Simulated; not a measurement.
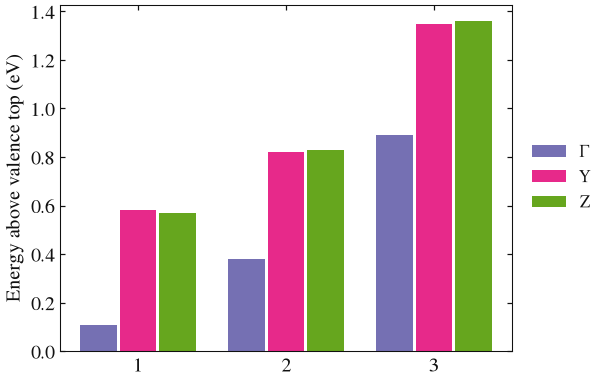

Lowest conduction level at each named k point, counted from the valence-band top at Γ, by several methods on one cell of K₂Ag₄S₃, space group C2/m, 18 atoms in the primitive cell, relaxed with r2SCAN; a = 9.04 Å, b = 9.04 Å, c = 11.58 Å, α = 107.71°, β = 107.71°, γ = 27.30°. All runs are without spin-orbit coupling and carry no moments. In reduced coordinates of the cell that was run, Y is (0.5, 0.5, −1) and Z is (0, 0, 0.5).

Which column is which method? They are PBE, r2SCAN and HSE06.

1 is PBE; 2 is r2SCAN; 3 is HSE06.

| method | program | Γ (eV) | Y (eV) | Z (eV) |
| --- | --- | --- | --- | --- |
| PBE | unnamed code | 0.11 | 0.58 | 0.57 |
| r2SCAN | unnamed code | 0.38 | 0.82 | 0.83 |
| HSE06 | unnamed code | 0.89 | 1.35 | 1.36 |

Does HSE06 shift these levels rigidly from PBE?

The shifts are +0.78 eV at Γ, +0.77 eV at Y and +0.79 eV at Z, and at points that aren't plotted +0.83 eV (M), +0.88 eV (N), +0.80 eV (L) and +0.88 eV (I): over the named points that both runs hold, a spread of 0.11 eV on a mean of 0.82 eV, so one shift describes them well.

Settings. PBE: built-in PAW set, 6×6×2 k mesh, 420 eV cutoff, Fermi-Dirac smearing of 0.02 eV. r2SCAN: built-in PAW set, 6×6×2 k mesh, 500 eV cutoff, Fermi-Dirac smearing of 0.02 eV. HSE06: built-in PAW set, 4×4×2 k mesh, 420 eV cutoff, Fermi-Dirac smearing of 0.02 eV.

The cell comes from a database of computed structures, and whether it is the stable form of this composition wasn't checked. LDA, GGA and most meta-GGA functionals understate gaps. r2SCAN and HSE06: the PAW data sets were made with another functional. HSE06: the k mesh is thin for exact exchange. In reduced coordinates of the cell that was run, M is (0.5, 0, 0), N is (0.5, 0, −0.5), L is (0.5, 0.5, −0.5) and I is (0.741, 0.259, −0.5).

Wall-clock times with 18 atoms in the input: PBE band structure, 28 s; r2SCAN single point, 34 s; HSE06 single point, 3.2 min. They ran on one NVIDIA H100 GPU, with 5 threads of AMD EPYC 7R13 (Zen 3). The times give a sense of scale, and aren't a controlled comparison. The hosts were shared with other jobs. The program was a development build.
